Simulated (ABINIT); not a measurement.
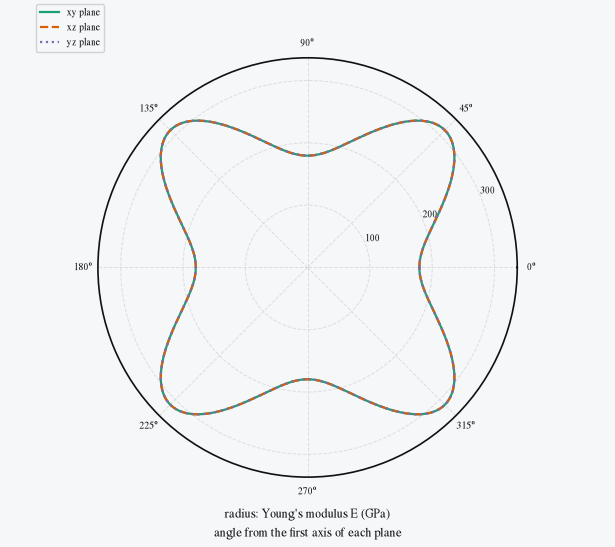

The figure shows the Young's modulus as a function of direction in the xy, xz and yz planes.

Method: plane-wave DFT, no spin polarisation; elastic constants in Voigt order on the axes of the given cell (ABINIT 10.8.3). Level: PBE.

For which of these solids was it computed?
A. Al₂O₃, R-3c (No. 167), 8.7 Å³/atom
B. CsBr, Pm-3m (No. 221), 42.4 Å³/atom
C. AlN, F-43m (No. 216), 10.7 Å³/atom
D. C, Fd-3m (No. 227), 5.7 Å³/atom

Answer. C, AlN: E along x, y, z: 179, 179, 179 GPa. The others give: Al₂O₃, E along x, y, z: 390, 390, 421 GPa; C, E along x, y, z: 1030, 1030, 1030 GPa; CsBr, E along x, y, z: 25.1, 25.1, 25.1 GPa.

Run times: 4 timed runs behind this (PBE elastic-constant) took 4.1 to 28 min of wall time each, on 1 to 4 threads or MPI ranks of various AMD EPYC, Arm Neoverse and Intel Xeon processors. Shared hosts.
